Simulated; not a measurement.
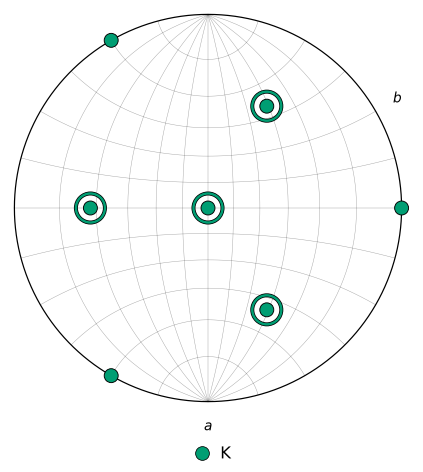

For K₃Sb, the end point of a relaxation with DFT, PBE, plane waves, PAW: directions from one antimony atom at (2/3, 1/3, 3/4) to its bonded neighbours, in stereographic projection down c (filled: above the plane of the page or in it, open: below). All values are computed from the atomic coordinates in the standard setting (tolerance 0.002 Å).

Neighbours are counted up to 4.17 Å for K.

```
CELL_PARAMETERS angstrom
6.12239 0.00000 0.00000
-3.06120 5.30215 0.00000
0.00000 0.00000 10.87351
ATOMIC_POSITIONS crystal
K 0.33333 0.66667 0.91891
K 0.66667 0.33333 0.41891
K 0.00000 0.00000 0.25000
K 0.00000 0.00000 0.75000
K 0.33333 0.66667 0.58109
K 0.66667 0.33333 0.08109
Sb 0.66667 0.33333 0.75000
Sb 0.33333 0.66667 0.25000
```

How many neighbours are there, and at what angles?

11: 3 K at 3.53 Å, 2 K at 3.60 Å, 6 K at 3.98 Å. Angles between bonds: 55° (3×), 63° (6×), 64° (12×), 90° (6×), 100° (6×), 117° (6×), 120° (3×), 127° (6×), 153° (6×), 180° (1×).

What is the site's symmetry in the crystal?

Point group -6m2 (D3h), order 12: one −6 axis, three twofold axes, four mirror planes. In P6₃/mmc, No. 194 this is Wyckoff position 2c.

Time and hardware: the PBE relaxation behind this (8 atoms in its input) took 19 s of wall time on 2 threads of AMD EPYC 7R13 (Zen 3), with a peak memory of 0.84 GiB. Launch command: `dft run input.yaml --threads 2 --pin off --max-ram 18432MiB --backend cpu --events-out ev --progress --plain --runs-dir out`. The host was shared, and the program was a development build.
